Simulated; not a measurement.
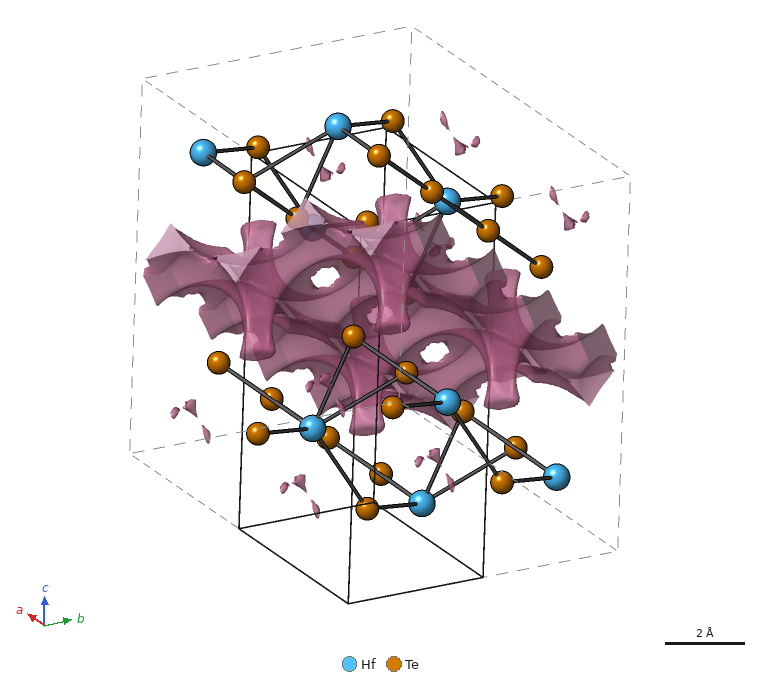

The pink surface encloses the points that the centre of a probe sphere of radius 0.15 Å can occupy in HfTe3 (P2_1/m, No. 11), computed on a grid of about 0.12 Å (2×2×1 cells shown, view from a free direction; pale faces close the region where the box cuts it).

Hard-sphere model; van der Waals radii (Alvarez): Hf 2.63 Å, Te 1.99 Å.

Source of the atomic positions: the geometry relaxed with DFT PBE, scalar-relativistic, plane waves, PAW.

```
Hf Te
1.0
     5.95355    0.00000    0.00000
     0.00000    3.91447    0.00000
    -0.69356    0.00000   10.57135
Hf Te
2 6
Direct
  0.26899 0.75000 0.16101
  0.73101 0.25000 0.83899
  0.46966 0.75000 0.68131
  0.53034 0.25000 0.31869
  0.75604 0.75000 0.04948
  0.24396 0.25000 0.95052
  0.95485 0.75000 0.68059
  0.04515 0.25000 0.31941
```

**Is the space open to the probe made of pockets or channels?**

Where they connect, they form a two-dimensional network in layers parallel to (001).

**What share of the cell can the probe's centre reach?**

About 7.2 % of the volume (18 Å³ of 246.4 Å³).

**Give the largest included and the largest free sphere.**

The largest sphere that fits anywhere has a diameter of 1.52 Å; the largest that can travel through the crystal, about 1.0 Å.

**How does the connectivity change as the probe shrinks?**

Below a radius of about 0.48 Å the space forms one-dimensional channels along [010]. Below a radius of about 0.44 Å the space forms a two-dimensional network in layers parallel to (001). These are grid estimates, good to about 0.05 Å.

The PBE cell relaxation behind this (8 atoms in its input) took 69 s of wall time on 4 threads (processor not recorded). The command was `dft run input.yaml --threads 4 --pin off --max-ram 8192MiB --backend cpu --events-out ev --progress --plain --runs-dir out`. The program was a development build.
